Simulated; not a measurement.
System: SrMg2Sb2, space group P-3m1, 5 atoms in the cell, uniaxial (z) strain −1.3%.

```yaml
crystal:
  lattice:
    - [4.72402, 0.00000, 0.00000]
    - [-2.36201, 4.09112, 0.00000]
    - [0.00000, 0.00000, 7.75948]
  atoms:
    - { symbol: Sr, position: [0.00000, 0.00000, 0.00000] }
    - { symbol: Mg, position: [0.33333, 0.66667, 0.62848] }
    - { symbol: Mg, position: [0.66667, 0.33333, 0.37152] }
    - { symbol: Sb, position: [0.33333, 0.66667, 0.25680] }
    - { symbol: Sb, position: [0.66667, 0.33333, 0.74320] }
```

DFT, r2SCAN, plane waves, PAW, no spin polarisation, 6×6×4 k mesh, 500 eV cutoff.

What does the calculation give for the electronic structure?

There is a gap; over the k points computed it is 1.27 eV (indirect; the smallest direct gap is 2.03 eV). The upper group of valence states starts about 3.9 eV under the valence-band top (which lies at −0.6 eV on this axis), with a gap beneath it; it holds about 12 electrons a cell.

Spin-orbit coupling is left out, which matters for Sb.

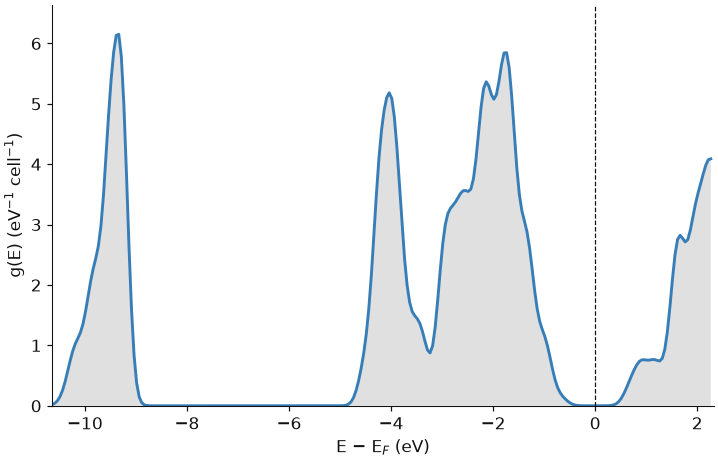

Density of states. Energies are counted from the Fermi level, put mid-gap where there is a gap. The curve is built from the levels of the k mesh with Gaussians 0.3 eV wide, which also blur the band edges.

Timing: the r2SCAN single point behind this (5 atoms in its input) took 5.3 s of wall time on 4 threads of Arm Neoverse V2, with a peak memory of 0.81 GiB. Command: `dft run input.yaml --threads 4 --pin off --max-ram 4608MiB --backend cpu --events-out ev --progress --plain --runs-dir out`. The host was shared, and the program was a development build.
